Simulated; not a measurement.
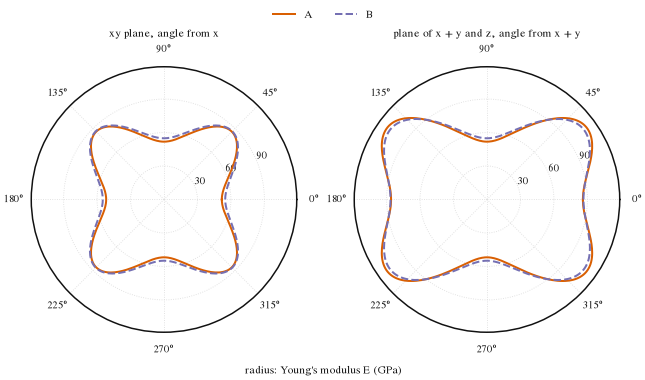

The figure compares two calculations of the directional Young's modulus. The first is for InP, space group F-43m (No. 216).

Cell as given: a = 4.151 Å, b = 4.151 Å, c = 4.151 Å, α = 60.00°, β = 60.00°, γ = 60.00°; 2 atoms.

Method: elastic stress-strain coefficients at zero temperature from small strains of the given cell, Voigt order xx yy zz yz xz xy, Cartesian axes of the cell vectors; plane waves with PAW datasets, Γ-centred k mesh. Level: PBE, no spin polarisation.

wave cutoff 420 eV; k mesh 10×10×10; occupations fixed; ions relaxed; strain amplitude 0.002.

In the second, the cell is compressed by 5.8 % in volume, to 23.82 Å³/atom.

Which of A and B is the second calculation, and what did the change do?

A. The bulk modulus rises from 73.2 to 94.4 GPa (+29 %), the shear modulus falls from 31.4 to 30.3 GPa (−3.5 %), the least Young's modulus over all directions falls from 54.9 to 51.8 GPa (−5.6 %) and the largest rises from 107.0 to 110.2 GPa (+3.0 %). The shift of the bulk modulus amounts to a pressure derivative K′ = −d ln K/d ln V of 4.25.

For 25.28 Å³/atom, limits of the calculation: a crossing between the sampled k points may be missed.

Of two timed runs behind this (PBE elastic-constant; inputs of 2 atoms), the shorter took 1.8 min of wall time and the longer 1.9 min, on one thread of Arm Neoverse V2. Launch command: `dft run input.yaml --threads 1 --pin off --max-ram 3072MiB --backend cpu --events-out ev --progress --plain --runs-dir out`. The hosts were shared, and the program was a development build.
